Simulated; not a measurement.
**Energy of InSe along a shift of atoms along one path**

System: InSe (Cm, 8 atoms in the cell).
Method: DFT r2SCAN, scalar-relativistic, plane waves, PAW, no spin polarisation.

The 9 runs differ only in the geometry, by a shift of atoms along one path in a fixed cell. The shift s is measured from run 5: Se5 moves along the Cartesian direction (0.00, 1.00, 0.00). The structure derives from a Materials Project entry.

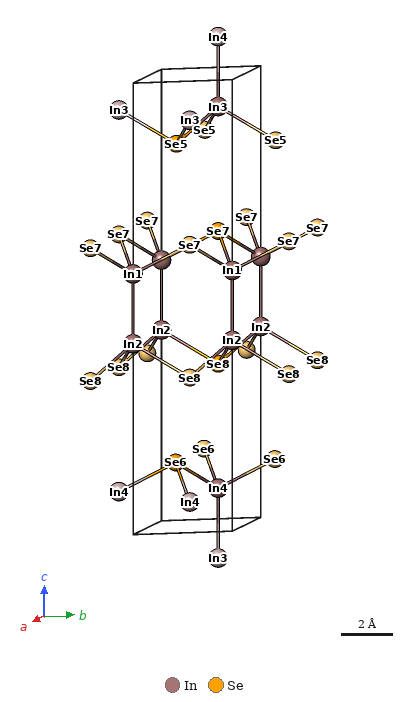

Figure 1. The structure of run 5 (ball-and-stick view of the cell of the calculation, seen slightly off an axis; neighbours outside the cell are drawn fainter; atoms are numbered from 1 in the order of the input). An atom can appear more than once, as a periodic image.

### Input of run 5
```yaml
crystal:
  lattice:
    - [4.0473293151, 0.0, 0.0]
    - [-2.0236646576, 3.5050900044, 0.0]
    - [0.0, 0.0, 18.05206491]
  atoms:
    - { symbol: In, position: [0.0, 1.0, 0.57739368] }
    - { symbol: In, position: [0.0, 1.0, 0.42260632] }
    - { symbol: In, position: [0.3333333333, 0.6666666667, 0.92260951] }
    - { symbol: In, position: [0.3333333333, 0.6666666667, 0.07739049] }
    - { symbol: Se, position: [0.6714169013, 0.3428338026, 0.85300007] }
    - { symbol: Se, position: [0.6666666667, 0.3333333333, 0.14699993] }
    - { symbol: Se, position: [0.3333333333, 0.6666666667, 0.64701572] }
    - { symbol: Se, position: [0.3333333333, 0.6666666667, 0.35298428] }
basis:
  ecutwfc: 500
kpoints:
  mp_grid: { grid: [12, 12, 2] }
hamiltonian:
  xc: r2scan
scf:
  occupations: { method: gaussian, width: 0.05 }
output:
  forces: true
  stress: true
  eigenvalues: true
```

Command:
```bash
dft run input.yaml --threads 2 --pin off --max-ram 5120MiB --backend cpu --events-out ev --progress --plain --runs-dir out
```

Run 2 differs from it as follows:
```diff
-    - { symbol: Se, position: [0.6714169013, 0.3428338026, 0.85300007] }
+    - { symbol: Se, position: [0.6571519324, 0.3143038648, 0.85300007] }
```

### Results, with one run withheld

```tsv
run	shift s of Se5 (Å)	free energy per atom, from the lowest run given (meV)	pressure (GPa)	gap on the mesh (eV)	force along the path (eV/Å)
1	−0.1333	3.47	−0.09	1.14	0.594
2	−0.1000	?	?	?	?
3	−0.0666	0.28	−0.14	1.14	0.182
4	−0.0166	0.00	−0.14	1.14	−0.086
5	0.0000	0.26	−0.14	1.14	−0.168
6	0.0167	0.70	−0.13	1.14	−0.246
7	0.0334	1.29	−0.12	1.14	−0.322
8	0.0500	2.03	−0.11	1.14	−0.393
9	0.0667	2.93	−0.10	1.14	−0.462
```

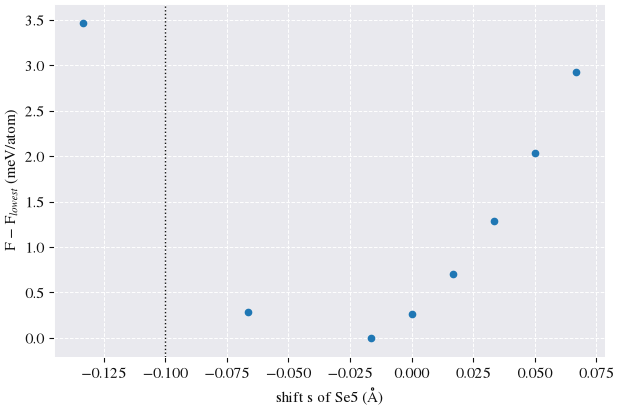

Figure 2. Free energy per atom of the runs given; the dotted line marks run 2.

Estimate the energy of run 2 from the others.

A cubic polynomial in the coordinate, fitted to the 8 runs given, misses them by under 0.01 meV per atom. With x = s + 0.0062, it reads F = 0.14344 + 17.254 x + 307.02 x² − 272.54 x³ (meV per atom). At run 2 it gives 1.45 meV per atom, and the run itself gives 1.45. The slope of the fit gives a force −dF/ds of 0.380 eV/Å along the path (summed over the atoms that move), and the printed forces give 0.380 eV/Å. The fit has its minimum at s = −0.0333 Å.

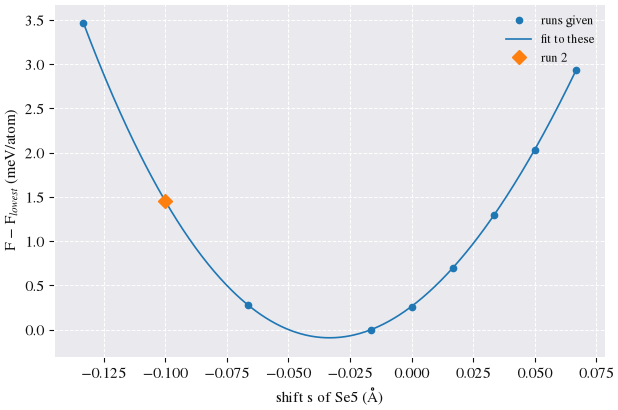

Figure 3. The fit and the withheld run.

### Output, shortened to warnings, some set-up lines, iterations and results (run 2)
```
Basis set: ecut = 500 eV, 6563 PW (Γ), exchange–correlation on 120×120×540 points (64 copies of the dense FFT grid, shifted against one another)
Symmetry: 2 space group operations
k-points: 86 of 288 (time reversal used)
Initial density: superposition of atomic densities (neutral atoms: chi_scale 0, normalization atom), corrected by the library's trained network
[...]
SCF iter   1: F=—  HF=-44365.182918 eV  |F-HF|=—  |Δ(HF+E_count)|=         —  Δρ=5.54e-3  dr2=7.12e-2  dr2_τ=3.02e-2  ethr=1.77e-3  ⟨swp⟩=6.0  Hψ=23729  notcnv=0  defer=15
SCF iter   2: F=—  HF=-44365.206099 eV  |F-HF|=—  |Δ(HF+E_count)|=   2.32e-2  Δρ=2.39e-3  dr2=1.10e-2  dr2_τ=4.57e-4  ethr=6.14e-5  ⟨swp⟩=2.5  Hψ=11034  notcnv=0  defer=652
SCF iter   3: F=—  HF=-44365.206304 eV  |F-HF|=—  |Δ(HF+E_count)|=   2.05e-4  Δρ=6.54e-4  dr2=1.19e-3  dr2_τ=4.01e-5  ethr=9.50e-6  ⟨swp⟩=2.0  Hψ=8385  notcnv=0  defer=394
SCF iter   4: F=—  HF=-44365.206426 eV  |F-HF|=—  |Δ(HF+E_count)|=   1.22e-4  Δρ=1.81e-4  dr2=1.17e-4  dr2_τ=3.86e-6  ethr=1.03e-6  ⟨swp⟩=3.0  Hψ=10356  notcnv=0  defer=394
SCF iter   5: F=—  HF=-44365.206442 eV  |F-HF|=—  |Δ(HF+E_count)|=   1.57e-5  Δρ=5.30e-5  dr2=1.19e-5  dr2_τ=2.65e-7  ethr=1.01e-7  ⟨swp⟩=3.0  Hψ=10356  notcnv=0  defer=394
SCF iter   6: F=—  HF=-44365.206572 eV  |F-HF|=—  |Δ(HF+E_count)|=   1.30e-4  Δρ=1.76e-5  dr2=2.57e-6  dr2_τ=2.58e-8  ethr=1.02e-8  ⟨swp⟩=2.2  Hψ=8225  notcnv=0  defer=394
SCF iter   7: F=—  HF=-44365.206572 eV  |F-HF|=—  |Δ(HF+E_count)|=   6.32e-7  Δρ=8.54e-6  dr2=1.41e-6  dr2_τ=1.61e-8  ethr=2.22e-9  ⟨swp⟩=3.0  Hψ=10184  notcnv=0  defer=394
SCF iter   8: F=—  HF=-44365.206572 eV  |F-HF|=—  |Δ(HF+E_count)|=   6.99e-8  Δρ=3.98e-6  dr2=1.07e-7  dr2_τ=2.10e-9  ethr=1.21e-9  ⟨swp⟩=1.9  Hψ=6075  notcnv=0  defer=394
SCF iter   9: F=-44365.206572 eV  HF=-44365.206572 eV  |F-HF|=4.23e-9  |Δ(HF+E_count)|=   4.33e-8  Δρ=1.47e-6  dr2=6.80e-9  dr2_τ=5.46e-10  ethr=8.62e-11  ⟨swp⟩=8.9  Hψ=19939 …
SCF 1 converged in 9 iterations: F = -44365.206572 eV  dr2 = 6.80e-9
SCF converged after 9 iterations
Free energy (F): -44365.206572 eV
Harris-Foulkes:  -44365.206572 eV  (|F-HF|=4.23e-9)
Internal energy: -44365.206572 eV  (E = F + TS)
E sigma→0 (E₀):  -44365.206572 eV
Fermi energy:    6.246457 eV
--- Per-component energies (eV) ---
  E_band       = -2033.577493
  E_kinetic    = 1443.989822
  E_local      = -16976.680605  (includes V_loc(G=0)·N_el)
  E_nonlocal   = -909.621411
  E_hartree    = 7815.722997
  E_xc         = -1194.703115
  E_vxc        = -846.934820  (∫ρ·V_xc dr)
  E_paw        = -24439.583105  (= ΣΔE_a)
  E_vpaw       = -426.403819  (= ΣTr[D̂ρ^β])
  E_aug_tail   = -0.000797  (compensation charges beyond the density's cutoff)
  E_vtau       = 50.629450  (kinetic-family band-sum trace: ∫τ·v_τ [+ j·A + Jᵃ·Aᵃ] dr)
  E_ewald      = -10101.133461
  E_core_change = -3.196898  (= ΣΔE_core)
  E_smearing   = -0.000000  (= −TS)
  E_closure    = 0.000000  (closes the sum)
  Σ components = -44365.206572   (vs F -44365.206572, Δ=0.00e0)
--- Forces (eV/Å), atoms counted from 1 ---
  atom   1  In    -0.00000000     0.00070999     0.02336480
  atom   2  In     0.00000000    -0.00013842    -0.02323401
  atom   3  In     0.00000000    -0.35604899     0.00659633
  atom   4  In     0.00000000    -0.01844585     0.02314189
  atom   5  Se    -0.00000000     0.38028430    -0.05891266
  atom   6  Se     0.00000000    -0.00442902     0.02928834
  atom   7  Se     0.00000000    -0.00184793     0.02854277
  atom   8  Se     0.00000000    -0.00008341    -0.02878715
  max |Σ_I F_I| component: 6.57e-7 eV/Å
--- Stress (GPa, compression-positive) ---
       -0.333758      -0.000000       0.000000
       -0.000000       0.049112      -0.338208
        0.000000      -0.338208      -0.077479
  P = ⅓ Tr σ = -0.1207 GPa (-1.207 kbar)
```

Timing: 9 timed runs behind this (r2SCAN single point; inputs of 8 atoms) needed 73 s to 2 min of wall time each (median 93 s), on 2 threads of virtual AMD Turin (Zen 5). The hosts were shared, and the program was a development build.
